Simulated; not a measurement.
Read the following structure.

```
La Ge
1.0
     4.59533    0.00000    0.00000
     0.00000   13.81452    0.00000
     0.00000    0.00000    6.80162
La Ge
8 8
Direct
  0.50000 0.54786 0.75000
  0.00000 0.95214 0.25000
  0.50000 0.72523 0.25000
  0.00000 0.77477 0.75000
  0.00000 0.04786 0.75000
  0.50000 0.45214 0.25000
  0.00000 0.22523 0.25000
  0.50000 0.27477 0.75000
  0.50000 0.90139 0.55413
  0.00000 0.59861 0.05413
  0.00000 0.59861 0.44587
  0.50000 0.90139 0.94587
  0.00000 0.40139 0.55413
  0.50000 0.09861 0.05413
  0.50000 0.09861 0.44587
  0.00000 0.40139 0.94587
```

> What crystal do these data define?

The structure is one of LaGe. Its lattice is base-centred orthorhombic, its space group Cmcm (No. 63). The cell has 16 atoms, namely 8 La, 8 Ge.

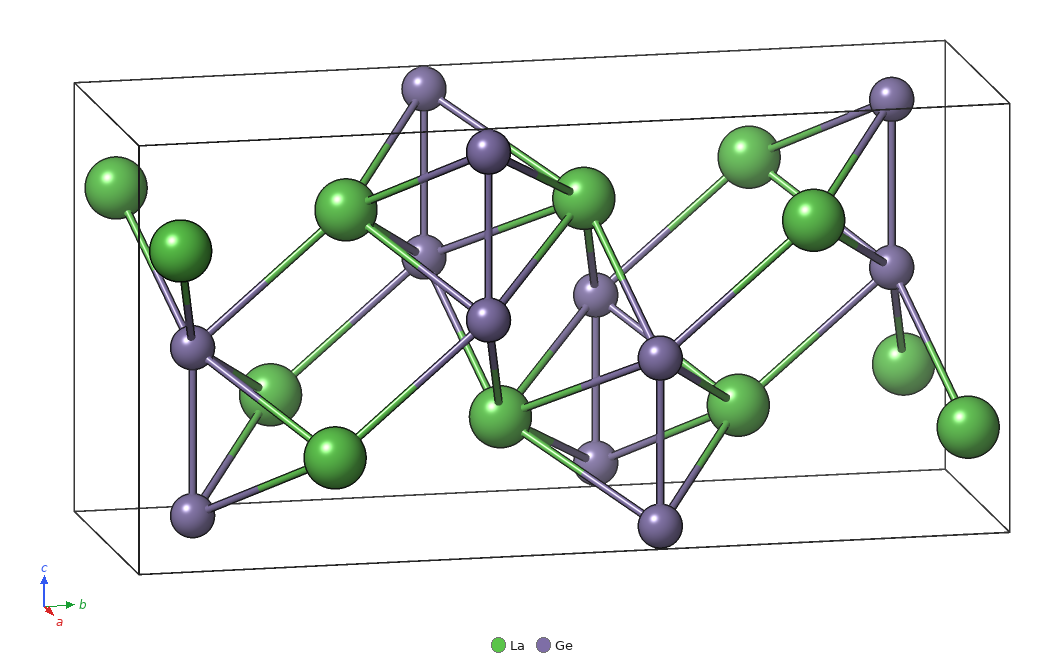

A ball-and-stick rendering, viewed slightly off an axis. The conventional unit cell is outlined; an atom on or near a face, edge or corner is repeated at each equivalent position. Colours: lanthanum green, germanium purple.

Starting structure: a structure as deposited in the Crystallography Open Database. The geometry was optimised with DFT PBE, scalar-relativistic, plane waves, PAW.

The PBE cell relaxation behind this (8 atoms in its input) took 68 s of wall time on 8 threads of Arm Neoverse V1, with a peak memory of 1.6 GiB. Launch command: `dft run input.yaml --threads 8 --pin off --max-ram 14336MiB --backend cpu --events-out ev --progress --plain --runs-dir out`. The host was shared with other jobs. The program was a development build.
